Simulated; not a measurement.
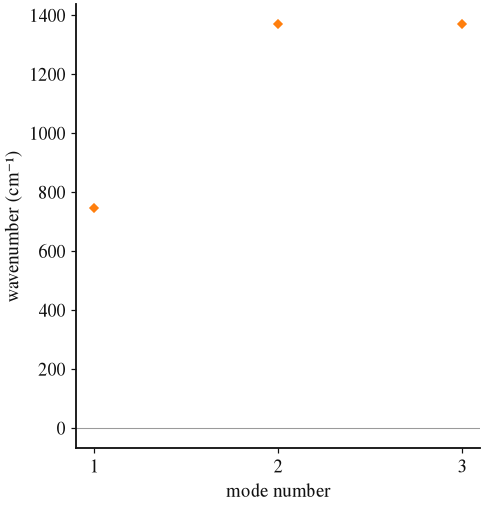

Plotted: zone-centre optical phonon frequencies (the three acoustic modes are left out).

How it was computed, with an electronic-structure code: harmonic phonon frequencies at the zone centre with atoms at rest in the given cell, without the long-range term of polar modes, the three translations left out, imaginary frequencies are negative; plane waves with PAW datasets, Γ-centred k mesh. Level: PBEsol, no spin polarisation.

Question: For which of these solids was it computed?
A. Al₃Cu, P4/mmm (No. 123), 14.7 Å³/atom
B. BN, R3m (No. 160), 8.9 Å³/atom
C. Ta₂C, P-3m1 (No. 164), 13.6 Å³/atom

Answer: B, BN: modes from 744.9 to 1367.8 cm⁻¹. The others give: Ta₂C, modes from 129.1 to 665.7 cm⁻¹; Al₃Cu, modes from 97.1 to 294.8 cm⁻¹.

For Al₃Cu, limits of the calculation: metal sensitive to the k mesh.

For BN, limits of the calculation: structure snapped to symmetry; symmetry narrowed by fft grid.

For Ta₂C, limits of the calculation: metal sensitive to the k mesh.

Run times: 3 timed runs behind this (PBEsol phonon) took 98 s to 2.9 min of wall time each, on one thread of AMD EPYC 7R43 (Zen 3) or Intel Xeon Platinum 8488C (Sapphire Rapids). The hosts were shared, so the times are rough. The program was a development build.
